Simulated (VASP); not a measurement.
**A series of single points on I**

System: I (C2/m, 1 atom in the cell).
Method: Kohn-Sham DFT of a periodic cell, PBE, VASP PAW PBE potentials, recommended, no spin polarisation (VASP 6.6.1).

The 7 runs differ only in the geometry, by an even scaling of the cell at fixed fractional positions. The structure derives from a Materials Project entry.

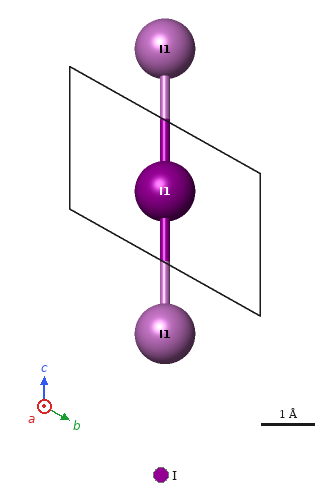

Figure 1. The structure of run 4 (ball-and-stick view of the cell of the calculation, along the a axis; neighbours outside the cell are drawn fainter; atoms are numbered from 1 in the order of the input).

### INCAR of run 4
```
PREC     = Accurate       # precision mode
ENCUT    = 520            # plane-wave cutoff, eV
EDIFF    = 1E-7           # SCF threshold, eV
ISMEAR   = -1             # smearing method
SIGMA    = 0.05           # smearing width, eV
LREAL    = False          # projectors in reciprocal space
LASPH    = True           # aspherical terms in the spheres
NELM     = 80             # most SCF steps
ALGO     = Normal         # electronic algorithm
ISIF     = 2              # what is computed and relaxed
LWAVE    = False          # write WAVECAR
LCHARG   = False          # write CHGCAR
GGA      = PE             # functional
NBANDS   = 10             # bands
```

### KPOINTS of run 4
```
regular mesh
0
Gamma
  7 7 11
```

### POSCAR of run 4
```
I
1.0
    2.5383465792     -3.7066249365      0.0000000000
    2.5383465792      3.7066249365      0.0000000000
   -1.6208748370      0.0000000000      2.3810977968
I
1
Direct
    0.5000000000      0.5000000000      0.5000000000
```

Command:
```bash
cat potpaw_PBE.64/I/POTCAR > POTCAR
mpirun -np 1 vasp_std > vasp.out
```

Lattice vectors (Å) and fractional positions of run 4:
```
   2.538347   -3.706625    0.000000
   2.538347    3.706625    0.000000
  -1.620875    0.000000    2.381098
I   0.500000  0.500000  0.500000
```

Run 2 has the same physical settings and fractional positions; its lattice vectors (Å) are:
```
   2.504040   -3.656529    0.000000
   2.504040    3.656529    0.000000
  -1.598968    0.000000    2.348917
```

### Results, with one run withheld

| run | volume per atom (Å³) | free energy per atom, from the lowest run given (meV) | pressure (GPa) |
| --- | --- | --- | --- |
| 1 | 42.118 | 39.05 | 2.81 |
| 2 | 43.014 | ? | ? |
| 3 | 43.910 | 14.73 | 1.58 |
| 4 | 44.806 | 7.32 | 1.07 |
| 5 | 45.702 | 2.60 | 0.62 |
| 6 | 46.598 | 0.25 | 0.22 |
| 7 | 47.494 | 0.00 | −0.13 |

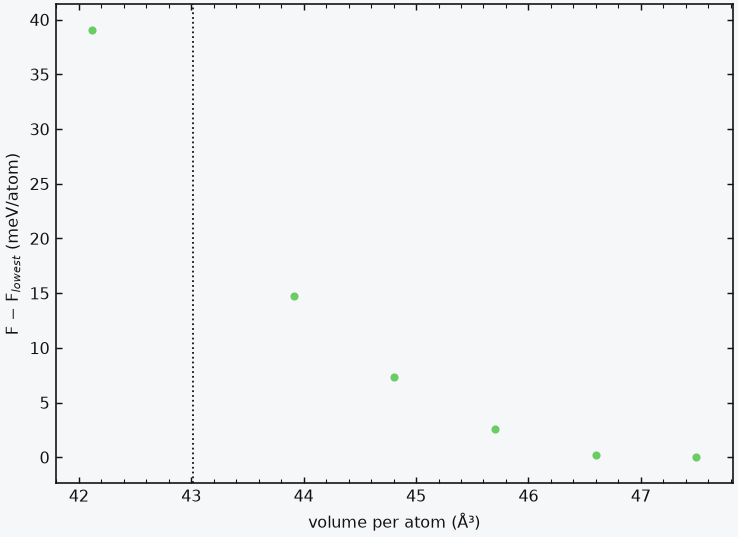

Figure 2. Free energy per atom of the runs given; the dotted line marks run 2.

Fit the runs given and predict run 2.

A cubic polynomial in V^(−2/3) (the Birch–Murnaghan form), fitted to the 6 runs given, misses them by under 0.01 meV per atom. With x = V^(−2/3) − 0.07899 Å⁻², it reads F = 5.8159 + 5067.3 x + 1.1022e+06 x² + 1.0016e+07 x³ (meV per atom). At run 2 it gives 25.17 meV per atom, and the run itself gives 25.17. The slope of the fit gives a pressure −dF/dV of 2.16 GPa there, and the run prints 2.16 GPa. The fit has its minimum at 47.156 Å³ per atom, where V d²F/dV² gives 18.3 GPa. Cell shape and fractional positions are held, so this is the stiffness under even scaling; the relaxed bulk modulus wasn't computed and can be far lower in a crystal of layers, chains or molecules like this one.

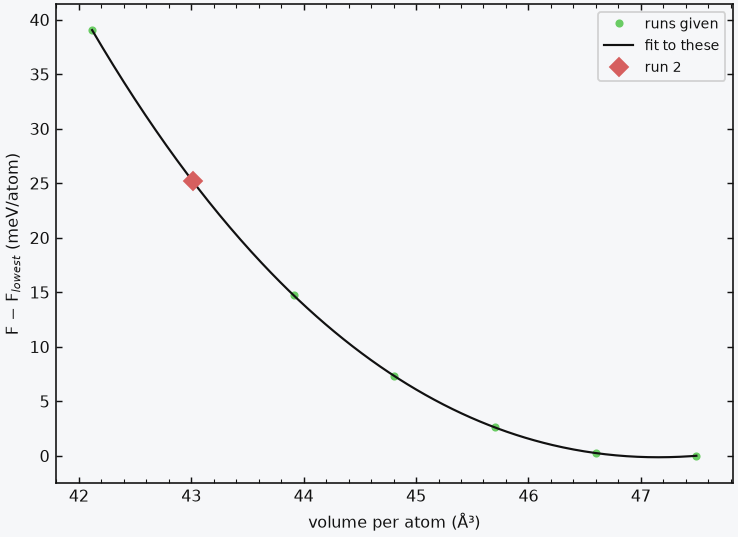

Figure 3. The fit and the withheld run.

### OSZICAR and lines of OUTCAR (run 2)
```
N       E                     dE             d eps       ncg     rms          rms(c)
DAV:   1     0.292047523385E+02    0.29205E+02   -0.26030E+03  3136   0.504E+02
DAV:   2    -0.153284386882E+00   -0.29358E+02   -0.28556E+02  3998   0.874E+01
DAV:   3    -0.142985368587E+01   -0.12766E+01   -0.12690E+01  3876   0.222E+01
DAV:   4    -0.144622066595E+01   -0.16367E-01   -0.16366E-01  3960   0.284E+00
DAV:   5    -0.144654767040E+01   -0.32700E-03   -0.32700E-03  4014   0.359E-01    0.452E+00
DAV:   6    -0.139464192582E+01    0.51906E-01   -0.44016E-02  3508   0.976E-01    0.295E+00
DAV:   7    -0.137760865014E+01    0.17033E-01   -0.81169E-02  3466   0.136E+00    0.357E-01
DAV:   8    -0.137700281613E+01    0.60583E-03   -0.83546E-03  3354   0.491E-01    0.153E-01
DAV:   9    -0.137684453305E+01    0.15828E-03   -0.38512E-04  3654   0.111E-01    0.598E-02
DAV:  10    -0.137686240849E+01   -0.17875E-04   -0.63773E-05  3658   0.439E-02    0.586E-02
DAV:  11    -0.137685821122E+01    0.41973E-05   -0.15404E-05  3508   0.193E-02    0.275E-02
DAV:  12    -0.137685812835E+01    0.82868E-07   -0.11246E-06  3840   0.595E-03    0.217E-03
DAV:  13    -0.137685811009E+01    0.18256E-07   -0.74610E-08  3474   0.167E-03
   1 F= -.13768581E+01 E0= -.13748866E+01  d E =-.394306E-02
[... from OUTCAR:]
  free energy    TOTEN  =        -1.37685811 eV
  energy without entropy =       -1.37291505  energy(sigma->0) =       -1.37488658
 E-fermi :   2.6324     XC(G=0):  -7.9331     alpha+bet : -8.2412
  free  energy   TOTEN  =        -1.3768581101 eV
  energy  without entropy=       -1.3729150488  energy(sigma->0) =       -1.37488658
```

Notes: The cell holds an odd number of electrons but the run has no spin polarisation.

Wall time of the runs: PBE single point, 34 s; PBE equation of state (6 runs), 40 to 51 s each. They ran on one MPI rank of Intel Xeon Platinum 8488C (Sapphire Rapids). The times give a sense of scale, and aren't a controlled comparison. The hosts were shared, so the times are rough.
